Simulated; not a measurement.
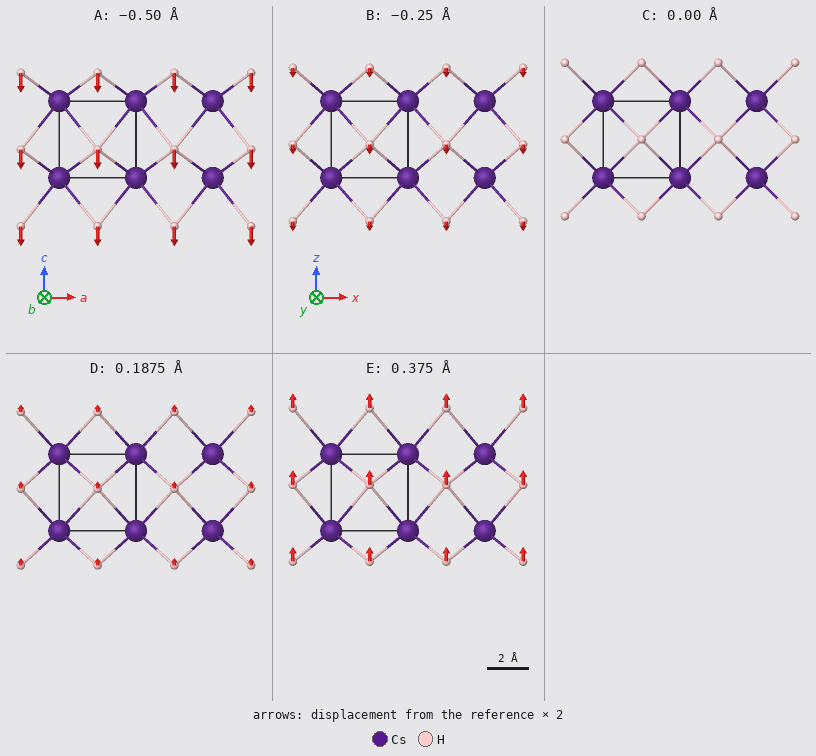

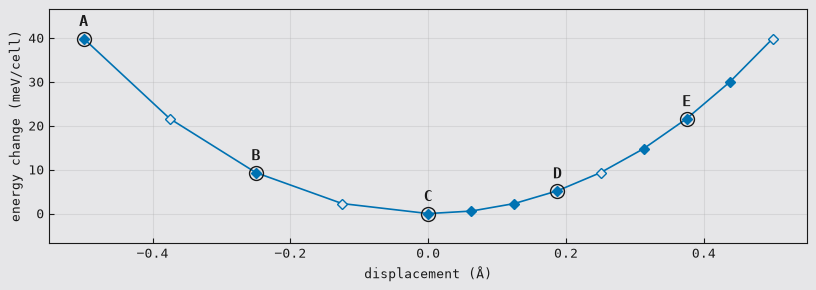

Energy scan for solid CsH (Pm-3m), in which the whole H sublattice is shifted rigidly, along Cartesian [0 0 1], all else fixed. The lettered frames are marked on the plot. Hollow markers are points alike by symmetry, not computed again. The picture is a ball-and-stick view of the cell of the calculation, repeated 2 × 1 × 1 with one cell outlined, seen along the b axis. Red arrows: displacements from the reference.

Computed with DFT LDA, scalar-relativistic, plane waves, PAW. Set-up: plane-wave cutoff 420 eV; k-point mesh 8 × 8 × 8; occupations gaussian; smearing width 0.05 eV; no spin polarisation. Energies (free energies at the smearing named) are counted from the cell as listed in its source, which wasn't relaxed.

**Describe the profile.**

Of the computed points the lowest is at the displacement 0.00 Å, 0.0 meV/cell. The end points stand at 39.9 meV/cell (−0.50 Å) and 39.9 meV/cell (0.50 Å). A fit over the points gives a curvature at zero of about 0.29 eV/Å² per cell. The well is symmetric. At the highest point the shortest interatomic distance is 3.05 Å, against 3.31 Å in the reference. The distortion takes the space group from Pm-3m to P4mm.

Cost: 8 of the runs behind this (LDA single point; inputs of 2 atoms) took 2.2 to 6.4 s of wall time each (median 6.3 s), on one thread (processor not recorded). The program was a development build.
